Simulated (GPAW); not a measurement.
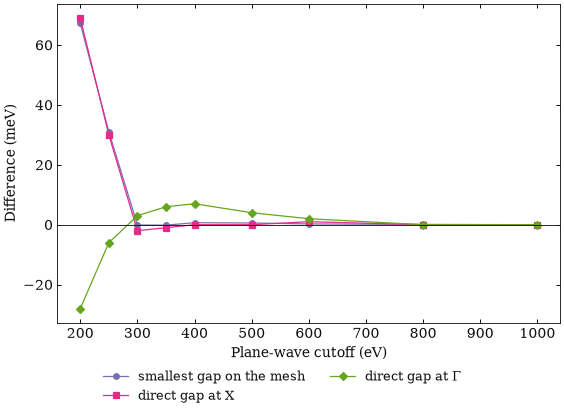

Gaps of rocksalt CaS, space group Fm-3m, 2 atoms in the primitive cell (cubic a = 5.686 Å) as the plane-wave cutoff is raised, all else fixed. The plot shows differences from the last run. Method: PBEsol, PAW data sets generated in the run's folder for this functional, no spin polarisation, no spin-orbit coupling, 8×8×8 k mesh, Fermi-Dirac smearing of 0.05 eV (GPAW 26.7.0).

Q: How well are these gaps converged with the plane-wave cutoff?

A: The smallest gap on the mesh starts +67 meV from the last run and stays within 10 meV of it from 300 eV on. The direct gap at X starts +69 meV from the last run and stays within 10 meV of it from 300 eV on. The direct gap at Γ starts −28 meV from the last run and stays within 10 meV of it from 250 eV on.

| plane-wave cutoff | smallest gap on the mesh (eV) | direct gap at X (eV) | direct gap at Γ (eV) |
| --- | --- | --- | --- |
| 200 eV | 2.318 | 3.146 | 3.969 |
| 250 eV | 2.282 | 3.107 | 3.991 |
| 300 eV | 2.250 | 3.075 | 4.000 |
| 350 eV | 2.250 | 3.076 | 4.003 |
| 400 eV | 2.251 | 3.077 | 4.004 |
| 500 eV | 2.251 | 3.077 | 4.001 |
| 600 eV | 2.251 | 3.078 | 3.999 |
| 800 eV | 2.251 | 3.077 | 3.997 |
| 1000 eV | 2.251 | 3.077 | 3.997 |

LDA, GGA and most meta-GGA functionals understate gaps.

Timing: 9 timed runs behind this needed 7.6 to 32 s of wall time each (median 13 s), on one thread of Intel Xeon Platinum 8259CL (Skylake/Cascade Lake). The hosts were shared, so the times are rough.
